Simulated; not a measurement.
## Run report: Ni, geometry relaxation (part 3 of 4)

Continued. System: Ni (14 atoms in the cell). Method: DFT PBE, scalar-relativistic, plane waves, PAW, spin-polarised; cutoff 420 eV, 1×1×22 k-mesh, Gaussian smearing of 0.05 eV, collinear spins. The structure derives from an entry of the Crystallography Open Database. It belongs to a series of runs on one base structure; here: wire along [1 1 0], 14 atoms a period.

Geometry of the input (Å; fractional positions):
```
16.5000  0.0000  0.0000
0.0000  16.3000  0.0000
0.0000  0.0000  2.4879
Ni 0.2738  0.5000  0.0000
Ni 0.5754  0.7159  0.0000
Ni 0.5754  0.5000  0.0000
Ni 0.5754  0.2841  0.0000
Ni 0.5000  0.6079  0.5000
Ni 0.5000  0.3921  0.5000
Ni 0.3492  0.6079  0.5000
Ni 0.3492  0.3921  0.5000
Ni 0.6508  0.6079  0.5000
Ni 0.6508  0.3921  0.5000
Ni 0.4246  0.7159  0.0000
Ni 0.4246  0.5000  0.0000
Ni 0.4246  0.2841  0.0000
Ni 0.7262  0.5000  0.0000
```

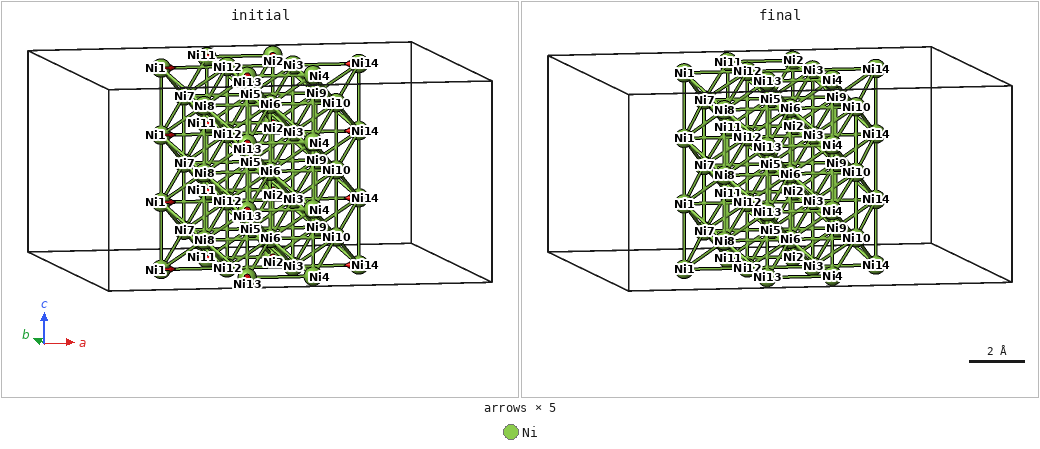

Fig. 1: Before (left) and after (right) the relaxation, at one scale (ball-and-stick view of the 3 repeat of the cell, with the vacuum cut short, seen slightly off an axis). The red arrows give the displacements (without the part carried along by the change of the cell), magnified 5 times. The largest moves relative to the cell, 0.12 Å, are those of Ni1 and Ni14. Along the periodic axis the drawn cell goes c 7.464 → 7.283 Å (−2.4 %). Distances before and after: Ni1–Ni12 2.488 → 2.386 Å, Ni2–Ni5 2.488 → 2.411 Å, Ni2–Ni9 2.488 → 2.420 Å, Ni10–Ni10 2.488 → 2.428 Å. Over 4 geometry steps the energy falls by 24.1 meV per atom. Largest force component: 0.76 eV/Å at the start, 0.0035 eV/Å at the end. A last SCF at the same geometry on a re-selected plane-wave basis shifts the energy by +0.1 meV per atom. (Atoms are counted from 1 in the order of the input.)

```
basis re-selected at this cell: Δ(F+E_penalty+E_count) = +1.979e-3 eV, ΔP = +0.006 GPa vs the last step (what re-selecting the basis moved, of the pressure what is left beyond the Pulay correction that the steps carried, after the strain that the cell walked since its last selection, with what the two solves' SCF thresholds leave and, on support functions, any second-order correction that the steps lacked; it is no measure of the basis error at this ecutwfc). This SCF's stress stands 1.28e-2 GPa from its target on what of the cell is left free (relax.cell.stress_tol is 3.00e-2 GPa) and its largest allowed force component is 3.47e-3 eV/Å (relax.f_tol is 2.00e-2 eV/Å): within both
WARN: The output density's exchange-correlation potential varies sharply where the density is thin. Do not read a vacuum level from v_tot or v_xc, or from such a field of the output density. On a cell that repeats whose density bears no net charge and no dipole along the vacuum's axis use v_es (v_loc + v_h of the components); under efield.dipole_correction with no amplitude use v_es + v_field, which holds any external_charges[].barrier, or the levels of the report's work_function block, which leave it out; under a non-zero efield.amplitude the vacuum is tilted and has no level; on a cell that repeats and bears such a dipole with no correction it is tilted too, and efield.dipole_correction with no amplitude gives each side of its ramp a level where efield: is served; in a cell that repeats whose density bears a net charge (total_charge, or a fill off its count) it is curved and has none; of a slab under crystal.periodic whose density bears no net charge use v_es, which has a level on each side, short of where the two are joined; of another it falls or rises all the way out and has none; of a slab beside external_charges read slab_vacuum_level instead, which it has where they leave it neutral. The grid or the basis barely resolves most such structure, and the values can differ between equally converged runs; as a rule a tighter scf.convergence.dr2_threshold does not remove it. Where the density itself ripples (under the LDA too) a higher basis.ecutwfc lessens it. The files hold the spikes' plane waves up to the density's cutoff. Files: v_tot_of_output_density and the like, and their columns of v_z.tsv (output.write_potential); v_xc_of_output_density and the like, and their columns of v_comp_z.tsv (output.write_potential_components). Measured: with its Gaussian average of σ = 0.25 Å subtracted twice, the exchange-correlation potential is over 0.1 eV at 10404 of the grid points where the equally averaged density (valence and model cores) is under 1e-3 e/Å³, and 1.82 eV at the most among them, at an averaged density of 2.4e-5 e/Å³. The input density's (outcome.potential() and, of a run that writes arrays, v_tot and v_xc) is over 0.1 eV, so measured, at 10355 points of its own thin density, 1.82 eV at the most. See output.write_potential in the manual, Limitations
SCF converged after 16 iterations
Magnetization: 10.1114 μB (131.0557 up, 120.9443 down)
Absolute magnetization: 11.4003 μB (∫|ρ↑−ρ↓|, with the PAW one-centre terms)
Spin contamination: 0.1396 ħ² per cell (⟨S²⟩ above its minimum at these occupations)
Per-site moments (μB) at R_I (Å): [(0.746678612965882, 0.9843139075107188), (0.7726965291733616, 0.9946965886507788), (0.7468456635654558, 0.984313907510717), (0.7726965291733607, 0.9946965886507774), (0.7588934352580917, 0.9946965886507788), (0.7588934352580917, 0.9946965886507774), (0.7478961331866034, 0.9982453093491777), (0.7478961331866045, 0.9982453093491771), (0.7478961331866034, 0.9982453093491777), (0.7478961331866026, 0.9982453093491771), (0.7726965291733623, 0.994696588650779), (0.7468456635654561, 0.9843139075107188), (0.7726965291733617, 0.9946965886507775), (0.746678612965881, 0.984313907510717)]
Free energy (F): -81746.454054 eV
Harris-Foulkes:  -81746.454054 eV  (|F-HF|=4.37e-11)
Internal energy: -81746.422406 eV  (E = F + TS)
E sigma→0 (E₀):  -81746.438230 eV
Entropy (-TS):   -0.031647 eV (-2.261 meV/atom)
Fermi energy:    0.699271 eV
--- Per-component energies (eV) ---
  E_band       = -8334.125695
  E_kinetic    = 3947.145754
  E_local      = -342190.021918  (includes V_loc(G=0)·N_el)
  E_nonlocal   = 8932.937588
  E_hartree    = 164944.908746
  E_xc         = -1172.856361
  E_vxc        = -1510.875770  (∫ρ·V_xc dr)
  E_paw        = -22843.707158  (= ΣΔE_a)
  E_vpaw       = -7403.136900  (= ΣTr[D̂ρ^β])
  E_aug_tail   = 0.007597  (compensation charges beyond the density's cutoff)
  E_ewald      = 106635.163346
  E_smearing   = -0.031647  (= −TS)
  E_closure    = 0.000000  (closes the sum)
  Σ components = -81746.454054   (vs F -81746.454054, Δ=0.00e0)
--- Forces (eV/Å), atoms counted from 1 ---
  atom   1  Ni     0.00027043     0.00000000     0.00000000
  atom   2  Ni    -0.00020890     0.00060561     0.00000000
  atom   3  Ni    -0.00346787    -0.00000000     0.00000000
  atom   4  Ni    -0.00020890    -0.00060561     0.00000000
  atom   5  Ni    -0.00000000    -0.00148359     0.00000000
  atom   6  Ni     0.00000000     0.00148359     0.00000000
  atom   7  Ni    -0.00282272     0.00220388     0.00000000
  atom   8  Ni    -0.00282272    -0.00220388     0.00000000
  atom   9  Ni     0.00282272     0.00220388     0.00000000
  atom  10  Ni     0.00282272    -0.00220388     0.00000000
  atom  11  Ni     0.00020890     0.00060561     0.00000000
  atom  12  Ni     0.00346787     0.00000000     0.00000000
  atom  13  Ni     0.00020890    -0.00060561     0.00000000
  atom  14  Ni    -0.00027043     0.00000000     0.00000000
  max |Σ_I F_I| component: 8.67e-19 eV/Å
--- Stress (GPa, compression-positive) ---
        0.002926       0.000000       0.000000
        0.000000       0.004311      -0.000000
        0.000000      -0.000000       0.012811
  P = ⅓ Tr σ = 0.0067 GPa (0.067 kbar)
--- Band table (eV; the first three rows and the last of 24) ---
  k-point 0 ↑: bands = ["-103.1523", "-103.1493", "-103.0986", "-103.0951", "-102.8174", "-102.8174", "-102.8170", "-102.8169", "-102.6368", "-102.6366", "-102.6355", "-102.6353", "-102.6291", "-102.6291", "-63.5982", "-63.5752", "-63.5553", "-63.5299", "-63.5002", "-63.4980", "-63.4973", "-63.4850", "-63.4597", "-63.4590", "-63.3529", "-63.3460", "-63.3452", "-63.3431", "-63.3429", "-63.3386", "-63.1699", "-63.1698", "-63.1675", "-63.1674", "-63.0710", "-63.0706", "-63.0645", "-63.0636", "-63.0603", "-63.0597", "-63.0456", "-63.0433", "-63.0311", "-63.0299", "-63.0299", "-63.0280", "-63.0244", "-63.0230", "-62.9787", "-62.9775", "-62.9229", "-62.9217", "-62.9179", "-62.9168", "-62.8993", "-62.8989", "-7.6977", "-6.3675", "-6.2424", "-4.9329", "-4.7705", "-4.5446", "-4.1544", "-4.0855", "-3.7860", "-3.7110", "-3.6114", "-3.5154", "-3.3748", "-3.1994", "-3.0951", "-2.9271", "-2.5980", "-2.4793", "-2.2055", "-2.1975", "-2.0949", "-2.0552", "-2.0324", "-1.9958", "-1.8361", "-1.8191", "-1.8153", "-1.7925", "-1.6956", "-1.6346", "-1.6225", "-1.6149", "-1.5827", "-1.5548", "-1.5026", "-1.4932", "-1.3285", "-1.3239", "-1.2934", "-1.2781", "-1.2752", "-1.2503", "-1.2279", "-1.1088", "-0.9896", "-0.9868", "-0.9475", "-0.8093", "-0.7762", "-0.7213", "-0.6890", "-0.5900", "-0.5621", "-0.5430", "-0.4756", "-0.4746", "-0.4590", "-0.4184", "-0.3577", "-0.3361", "-0.2935", "-0.2335", "-0.2034", "-0.1786", "-0.1666", "-0.1354", "-0.1033", "-0.0864", "-0.0552", "0.0503", "0.0644", "0.0766", "0.0772", "0.0932", "0.1420", "0.1611", "0.2059", "0.2435", "0.5994", "0.8226", "1.2465", "1.4971", "1.9070", "1.9445", "2.3689", "2.9101", "3.7376", "3.8465", "4.4066", "5.1434", "5.4569", "5.4611", "5.4624", "5.5231", "5.8222", "6.1127", "6.4012", "6.5495", "6.9528", "6.9659", "7.2263", "7.2599"]
  k-point 1 ↑: bands = ["-103.1520", "-103.1490", "-103.0984", "-103.0948", "-102.8171", "-102.8170", "-102.8166", "-102.8166", "-102.6365", "-102.6363", "-102.6352", "-102.6350", "-102.6288", "-102.6288", "-63.5976", "-63.5745", "-63.5545", "-63.5294", "-63.5053", "-63.5010", "-63.4961", "-63.4850", "-63.4591", "-63.4591", "-63.3523", "-63.3486", "-63.3467", "-63.3454", "-63.3424", "-63.3376", "-63.1730", "-63.1729", "-63.1708", "-63.1707", "-63.0738", "-63.0735", "-63.0675", "-63.0666", "-63.0633", "-63.0627", "-63.0451", "-63.0430", "-63.0308", "-63.0296", "-63.0295", "-63.0278", "-63.0241", "-63.0229", "-62.9785", "-62.9773", "-62.9226", "-62.9215", "-62.9176", "-62.9167", "-62.8991", "-62.8987", "-7.6427", "-6.3155", "-6.1910", "-4.8874", "-4.7230", "-4.4973", "-4.1152", "-4.0460", "-3.7533", "-3.6668", "-3.5782", "-3.4909", "-3.3408", "-3.1614", "-3.0571", "-2.9181", "-2.5786", "-2.4785", "-2.2259", "-2.2238", "-2.1168", "-2.0572", "-2.0496", "-1.9948", "-1.8373", "-1.8209", "-1.7976", "-1.7851", "-1.7293", "-1.6646", "-1.6124", "-1.6118", "-1.5992", "-1.5646", "-1.5110", "-1.5095", "-1.3962", "-1.3768", "-1.3370", "-1.3258", "-1.2340", "-1.1998", "-1.1659", "-1.0663", "-1.0514", "-0.9541", "-0.9249", "-0.8495", "-0.7776", "-0.7463", "-0.7289", "-0.6073", "-0.6070", "-0.5779", "-0.5228", "-0.4534", "-0.4477", "-0.4317", "-0.3946", "-0.3507", "-0.3164", "-0.2089", "-0.1652", "-0.1649", "-0.1591", "-0.1531", "-0.1421", "-0.0589", "-0.0579", "-0.0472", "0.0439", "0.0480", "0.0515", "0.0862", "0.0997", "0.1603", "0.1967", "0.2649", "0.7361", "0.9087", "1.4088", "1.6073", "2.0083", "2.0575", "2.4329", "3.0299", "3.8280", "3.9198", "4.4563", "5.1982", "5.5066", "5.5149", "5.5340", "5.5723", "5.8761", "6.1671", "6.4558", "6.5992", "7.0045", "7.0198", "7.2732", "7.3065"]
  k-point 2 ↑: bands = ["-103.1509", "-103.1480", "-103.0976", "-103.0938", "-102.8161", "-102.8161", "-102.8157", "-102.8156", "-102.6356", "-102.6354", "-102.6343", "-102.6342", "-102.6279", "-102.6279", "-63.5958", "-63.5725", "-63.5521", "-63.5280", "-63.5153", "-63.5110", "-63.4956", "-63.4849", "-63.4594", "-63.4580", "-63.3573", "-63.3558", "-63.3506", "-63.3439", "-63.3415", "-63.3364", "-63.1819", "-63.1818", "-63.1804", "-63.1802", "-63.0821", "-63.0818", "-63.0762", "-63.0755", "-63.0719", "-63.0714",
      "-63.0437", "-63.0420", "-63.0299", "-63.0287", "-63.0285", "-63.0273", "-63.0233", "-63.0224", "-62.9777", "-62.9768", "-62.9217", "-62.9209", "-62.9169", "-62.9162", "-62.8985", "-62.8981", "-7.4792", "-6.1619", "-6.0393", "-4.7558", "-4.5849", "-4.3605", "-4.0024", "-3.9322", "-3.6599", "-3.5384", "-3.4901", "-3.4203", "-3.2466", "-3.0522", "-2.9437", "-2.8931", "-2.5143", "-2.4787", "-2.2984", "-2.2897", "-2.1738", "-2.0964", "-2.0655", "-2.0018",
      "-1.8533", "-1.8452", "-1.8436", "-1.7549", "-1.7401", "-1.7192", "-1.6699", "-1.5991", "-1.5914", "-1.5664", "-1.5481", "-1.5381", "-1.5194", "-1.4088", "-1.3650", "-1.3583", "-1.2211", "-1.1413", "-1.1213", "-1.1026", "-1.0067", "-0.9527", "-0.9282", "-0.9201", "-0.8556", "-0.8481", "-0.7802", "-0.6765", "-0.6491", "-0.6466", "-0.5011", "-0.4983", "-0.4930", "-0.4088", "-0.3999", "-0.3752", "-0.3401", "-0.3268", "-0.2892", "-0.2153",
      "-0.1971", "-0.1810", "-0.1353", "-0.0501", "-0.0389", "-0.0270", "-0.0233", "-0.0179", "0.0218", "0.0261", "0.0938", "0.1209", "0.3038", "0.4339", "1.0255", "1.1392", "1.7745", "1.8730", "2.2896", "2.3724", "2.6218", "3.3567", "4.0870", "4.1311", "4.6046", "5.3622", "5.6553", "5.6718", "5.7193", "5.7489", "6.0369", "6.3303", "6.6182", "6.7483", "7.1597", "7.1803", "7.4135", "7.4468"]
```

The PBE cell relaxation behind this (14 atoms in its input) took 6.7 min of wall time on 4 threads of Intel Xeon 6975P-C (Granite Rapids), with a peak memory of 3.3 GiB. Command: `dft run input.yaml --threads 4 --pin off --max-ram 11264MiB --backend cpu --events-out ev --progress --plain --runs-dir out`. The host was shared, and the program was a development build.
